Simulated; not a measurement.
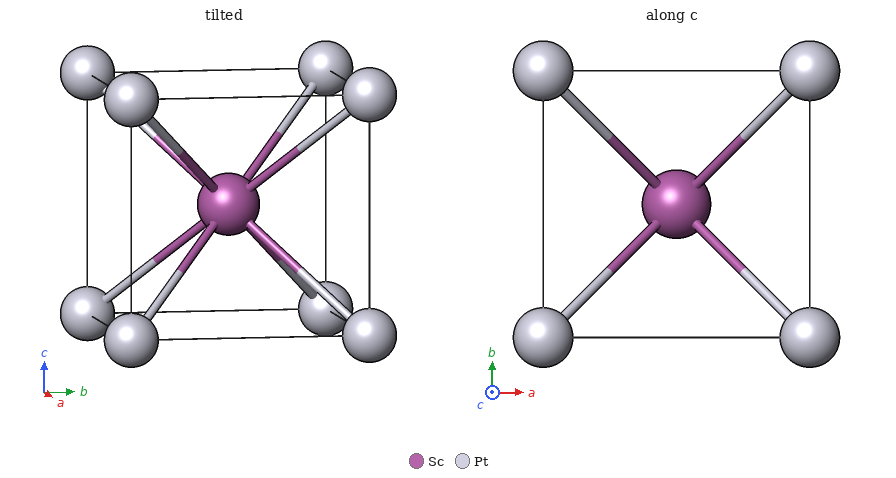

The image is a ball-and-stick drawing of a crystal, viewed slightly off an axis and along the c axis. The conventional unit cell is outlined; an atom on or near a face, edge or corner is repeated at each equivalent position. Cell: a = 3.30 Å, b = 3.30 Å, c = 3.30 Å, α = 90.00°, β = 90.00°, γ = 90.00°.

It goes back to a structure as deposited in the Crystallography Open Database. Earlier steps of the study may have refined or changed the cell and positions. The program was used for an electronic-structure calculation on it.

In words:

Answer. Its composition is ScPt. Its lattice is primitive cubic, its space group Pm-3m (No. 221). The structure is of the kind named caesium chloride (CsCl, B2) type. One cell contains 1 Sc, 1 Pt, 2 atoms in all. The Sc atoms are each bonded to eight Pt in a cubic arrangement at about 2.9 Å. Pt bonds to eight Sc in a cubic arrangement at about 2.9 Å. The bonds build a three-dimensional framework.

Results below were computed with DFT PBE, scalar-relativistic, plane waves, PAW; the settings were plane-wave cutoff 420 eV, a 14×14×14 k-point mesh, Gaussian smearing of 0.1 eV, no spin polarisation.

What does the calculation say: metal or gapped?

Answer. A metal: bands cross the Fermi level.

How charged are the atoms, by the Bader scheme?

Answer. Sc +1.59 e; Pt -1.59 e.

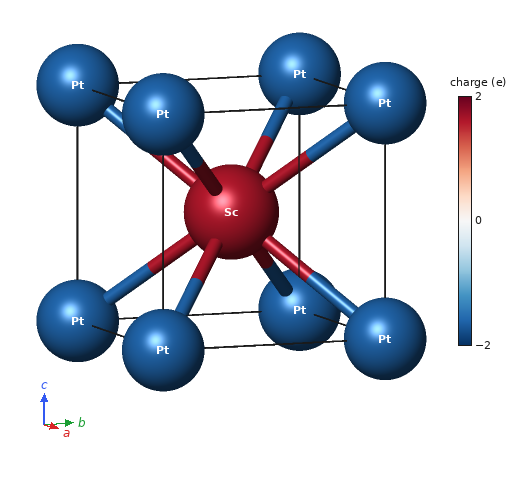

The atoms coloured by those charges. The run's cell of 2 atoms is drawn.

Can this geometry be taken as optimised?

Answer. Yes. All forces vanish to within 0.01 eV/Å. The pressure is 0.0 GPa, close to zero.

Timing: a run of the PBE single point behind this (2 atoms in its input) took 26 s of wall time on one thread of Intel Xeon Platinum 8375C (Ice Lake). Command: `dft run input.yaml --threads 1 --pin off --max-ram 2560MiB --backend cpu --events-out ev --progress --plain --runs-dir out`. The host was shared, so the time is rough. The program was a development build.
